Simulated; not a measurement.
# Calculations on InSe

**1. A change**

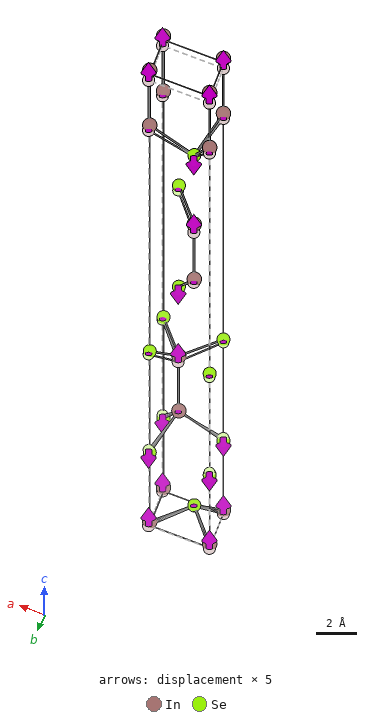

A symmetric starting cell of InSe, drawn pale, and a changed version of it, drawn solid. The purple arrows show how the atoms are displaced (without the part that the change of the cell carries along), magnified 5 times. Besides, the cell is strained by +1.4 % along c and −1.6 % across it (volume −1.8 %). Style: ball-and-stick. Shown: the conventional cell (3 times the calculation's cell), from a free direction. Lengths and directions refer to the drawn axes.

The calculation used an electronic-structure code, DFT PBEsol, scalar-relativistic, plane waves, PAW. Set-up: plane-wave cutoff 420 eV; k-point mesh 12 × 12 × 12; occupations gaussian; smearing width 0.05 eV; no spin polarisation.

### Describe the displacements and the computed response.

Atoms are displaced by up to 0.21 Å (root mean square over those that move 0.15 Å) relative to the cell. No relaxation follows. The starting cell wasn't computed here and needn't be at equilibrium, so the pressure needn't be due to the change alone. The pressure is 1.1 GPa (not all of it need come from the change, since the unchanged cell can be under pressure at this level too). The principal stresses (compression positive) are −3.4 GPa along c and 3.4 GPa across it. The largest force is 2.2 eV/Å, on an In atom. The forces mostly point back along the displacements (cosine −0.80). Near-neighbour distances before and after: In–In 2.799 → 3.078 Å, In–Se 2.639 → 2.531 to 2.711 Å. The space group stays R3m (No. 160).

**2. A change**

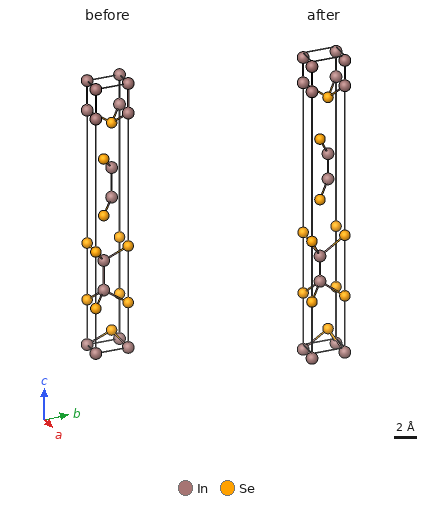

Left: a symmetric starting cell of InSe. Right: the same structure after one change, at the same scale. A ball-and-stick model of the conventional cell (3 times the calculation's cell), seen slightly off an axis. Lengths and directions refer to the drawn axes.

The calculation used DFT PBEsol, scalar-relativistic, plane waves, PAW. Settings: plane-wave cutoff 420 eV; k-point mesh 12 × 12 × 12; occupations gaussian; smearing width 0.05 eV; no spin polarisation.

Question: Which change leads from the left to the right?

Answer: The cell is strained by +10.6 % along c and +1.6 % across it (volume +14.0 %) and atoms are displaced by up to 0.45 Å (root mean square over those that move 0.32 Å) relative to the cell. No relaxation follows. The starting cell wasn't computed here and needn't be at equilibrium, so the pressure needn't be due to the change alone.

Question: How do the computed properties respond?

Answer: The pressure is −2.8 GPa (not all of it need come from the change, since the unchanged cell can be under pressure at this level too). The principal stresses (compression positive) are 1.7 GPa along c and −5.1 GPa across it. The largest force is 6.8 eV/Å, on an In atom. The forces mostly point back along the displacements (cosine −0.82). Near-neighbour distances before and after: In–In 2.799 → 2.389 Å, In–Se 2.639 → 2.770 to 2.995 Å. The space group stays R3m (No. 160).

**3. Distortion**

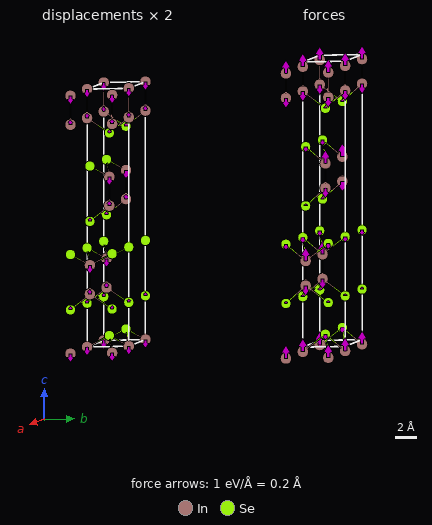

Left: a symmetric starting cell of InSe, with purple arrows for the displacements applied to it (without the part that the change of the cell carries along). Right: the displaced structure with the computed forces. Besides, the cell is strained by +10.6 % along c and +1.6 % across it (volume +14.0 %). Style: ball-and-stick. Shown: the conventional cell (3 times the calculation's cell), repeated 2 × 1 × 1 with one cell outlined, slightly off an axis. Lengths and directions refer to the drawn axes.

The calculation used DFT PBEsol, scalar-relativistic, plane waves, PAW. Settings: plane-wave cutoff 420 eV; k-point mesh 12 × 12 × 12; occupations gaussian; smearing width 0.05 eV; no spin polarisation.

Q: Where do the forces point?

A: Atoms are displaced by up to 0.45 Å (root mean square over those that move 0.32 Å) relative to the cell. No relaxation follows. The starting cell wasn't computed here and needn't be at equilibrium, so the pressure needn't be due to the change alone. The pressure is −2.8 GPa (not all of it need come from the change, since the unchanged cell can be under pressure at this level too). The principal stresses (compression positive) are 1.7 GPa along c and −5.1 GPa across it. The largest force is 6.8 eV/Å, on an In atom. The forces mostly point back along the displacements (cosine −0.82). Among the bonded contacts that change: In–In 2.799 → 2.389 Å, In–Se 2.639 → 2.770 to 2.995 Å. The space group stays R3m (No. 160).

**4. Distortion**

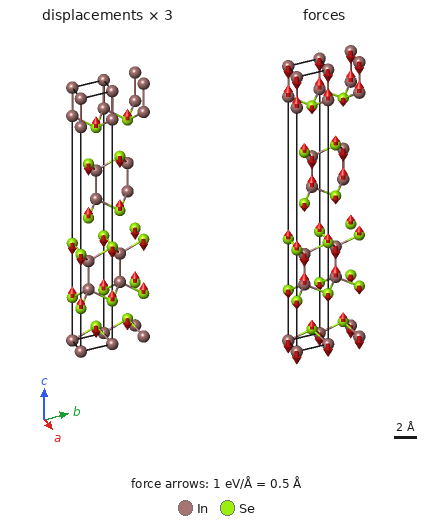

Left: a symmetric starting cell of InSe, with red arrows for the displacements applied to it (without the part that the change of the cell carries along). Right: the displaced structure with the computed forces. Besides, the cell is strained by +8.5 % along c and −0.5 % across it (volume +7.4 %). Style: ball-and-stick. Shown: the conventional cell (3 times the calculation's cell), repeated 1 × 2 × 1 with one cell outlined, slightly off an axis. Lengths and directions refer to the drawn axes.

All numbers below come from an electronic-structure code, DFT PBEsol, scalar-relativistic, plane waves, PAW. Set-up: plane-wave cutoff 420 eV; k-point mesh 12 × 12 × 12; occupations gaussian; smearing width 0.05 eV; no spin polarisation.

Where do the forces point?

Answer. Atoms are displaced by up to 0.39 Å (root mean square over those that move 0.27 Å) relative to the cell. No relaxation follows. The starting cell wasn't computed here and needn't be at equilibrium, so the pressure needn't be due to the change alone. Among the bonded contacts that change: In–In 2.799 → 3.001 Å, In–Se 2.639 → 2.507 to 2.521 Å. The space group stays R3m (No. 160). The pressure is 5.4 GPa (not all of it need come from the change, since the unchanged cell can be under pressure at this level too). The principal stresses (compression positive) are 1.5 GPa along c and 7.4 GPa across it. The largest force is 2.6 eV/Å, on an In atom. The forces point partly back along the displacements (cosine −0.54).

Cost: 3 timed runs behind this (PBEsol single point; inputs of 4 atoms) needed 29 to 39 s of wall time each, on one thread (processor not recorded). The program was a development build.
